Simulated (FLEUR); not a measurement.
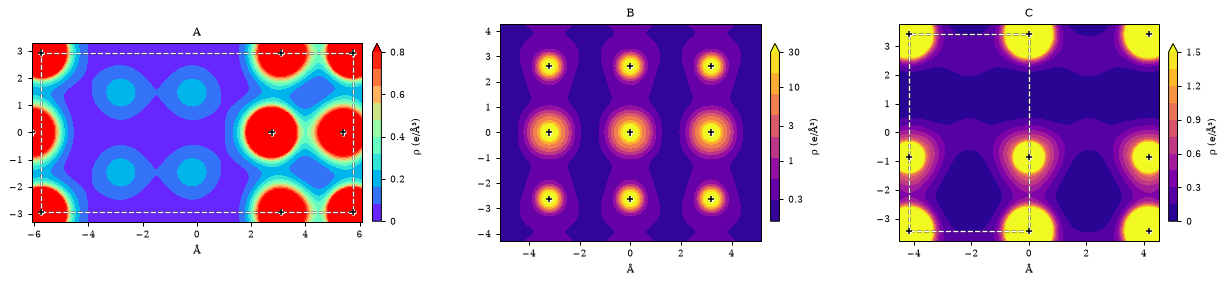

The electron density of 3 systems, each on a plane through atoms (crosses mark nuclei in the plane).

Method: Kohn-Sham DFT of a periodic cell, PBEsol, all-electron (FLEUR).

System 1: InP, the (100) plane of the conventional cell. Space group P6₃mc; a cell that goes back to a database of computed crystals (as listed there, or changed since), not necessarily the ambient phase.

```cif
data_structure
_symmetry_space_group_name_H-M 'P 1'
_symmetry_Int_Tables_number 1
_cell_length_a 4.1681
_cell_length_b 4.1681
_cell_length_c 6.8400
_cell_angle_alpha 90.000
_cell_angle_beta 90.000
_cell_angle_gamma 120.000
_cell_volume 102.91
loop_
_atom_site_label
_atom_site_type_symbol
_atom_site_fract_x
_atom_site_fract_y
_atom_site_fract_z
_atom_site_occupancy
In1 In 0.33333 0.66667 0.00020 1
In2 In 0.66667 0.33333 0.50020 1
P1 P 0.33333 0.66667 0.37480 1
P2 P 0.66667 0.33333 0.87480 1
```

System 2: SnS, the (101) plane of the conventional cell. Space group Cmcm.

```cif
data_structure
_symmetry_space_group_name_H-M 'P 1'
_symmetry_Int_Tables_number 1
_cell_length_a 4.1480
_cell_length_b 11.4800
_cell_length_c 4.1770
_cell_angle_alpha 90.000
_cell_angle_beta 90.000
_cell_angle_gamma 90.000
_cell_volume 198.90
loop_
_atom_site_label
_atom_site_type_symbol
_atom_site_fract_x
_atom_site_fract_y
_atom_site_fract_z
_atom_site_occupancy
Sn1 Sn 0.00000 0.88000 0.75000 1
Sn2 Sn 0.50000 0.38000 0.75000 1
Sn3 Sn 0.00000 0.12000 0.25000 1
Sn4 Sn 0.50000 0.62000 0.25000 1
S1 S 0.00000 0.65100 0.75000 1
S2 S 0.50000 0.15100 0.75000 1
S3 S 0.00000 0.34900 0.25000 1
S4 S 0.50000 0.84900 0.25000 1
```

System 3: Si2Mo, the (010) plane of the conventional cell. Space group I4/mmm; not relaxed (largest force 0.3 eV/Å).

```
CELL_PARAMETERS angstrom
3.20000 0.00000 0.00000
0.00000 3.20000 0.00000
0.00000 0.00000 7.86100
ATOMIC_POSITIONS crystal
Mo 0.00000 0.00000 0.00000
Mo 0.50000 0.50000 0.50000
Si 0.00000 0.00000 0.66700
Si 0.50000 0.50000 0.16700
Si 0.00000 0.00000 0.33300
Si 0.50000 0.50000 0.83300
```

Question: Which map belongs to which system?

Answer: Panel A is system 2, SnS: the plane holds Sn and S. Sn–S (2.63 Å): the density is about 0.4 e/Å³ at the midpoint. Panel B is system 3, Si2Mo: the plane holds Mo and Si. Si–Mo (2.62 Å): ρ at the midpoint is about 0.4 e/Å³. Panel C is system 1, InP: the plane holds In and P. In–P (2.56 Å): the density is about 0.44 e/Å³ at the midpoint.

Run times: 3 timed runs behind this (PBEsol single point; inputs of 3 to 4 atoms) took 2.7 to 5.2 min of wall time each, on 4 MPI ranks of various AMD EPYC, Arm Neoverse and Intel Xeon processors. Launch command: `inpgen -f crystal.txt -profile fastHighL; mpirun -n 4 fleur_MPI -pe_per_kpt 1`. The hosts were shared with other jobs.
